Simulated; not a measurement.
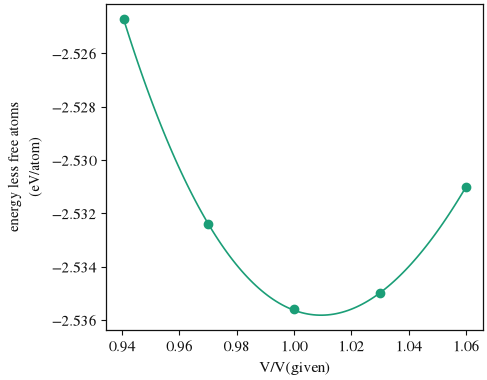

The picture above shows the energy less free atoms against V/V(given) for LiAg, space group Pm-3m (No. 221).

The given structure:
```cif
data_structure
_symmetry_space_group_name_H-M 'P 1'
_symmetry_Int_Tables_number 1
_cell_length_a 3.1680
_cell_length_b 3.1680
_cell_length_c 3.1680
_cell_angle_alpha 90.000
_cell_angle_beta 90.000
_cell_angle_gamma 90.000
_cell_volume 31.79
loop_
_atom_site_label
_atom_site_type_symbol
_atom_site_fract_x
_atom_site_fract_y
_atom_site_fract_z
_atom_site_occupancy
Li1 Li 0.00000 0.00000 0.00000 1
Ag1 Ag 0.50000 0.50000 0.50000 1
```

How it was computed, with an electronic-structure code: periodic Kohn-Sham DFT of a crystal at fixed atoms, scaled to the stated factor times the given cell; pressure positive in compression, energy less spherical unpolarised free atoms. Level: PBE.

- method: all-electron LAPW
- relativity: scalar
- k mesh: 13×13×13
- occupations: Fermi–Dirac
- smearing width: 0.05 eV
- basis error target: 0.5 (meV/atom)
- nucleus: Gaussian

V(given) is 15.90 Å³/atom.

From this curve and the settings, what does the calculation give for the pressure at the same points?

The pressure falls from 3.494 GPa at V/V(given) 0.941 to −1.828 GPa at 1.060, and changes sign near 1.010.

| V/V(given) | pressure (GPa) |
| --- | --- |
| 0.941 | 3.494 |
| 0.970 | 1.822 |
| 1.000 | 0.390 |
| 1.030 | −0.814 |
| 1.060 | −1.828 |

Timing: 5 timed runs behind this (inputs of 2 atoms) needed 9.8 to 15 s of wall time each (median 10 s), on one thread (processor not recorded). The program was a development build.
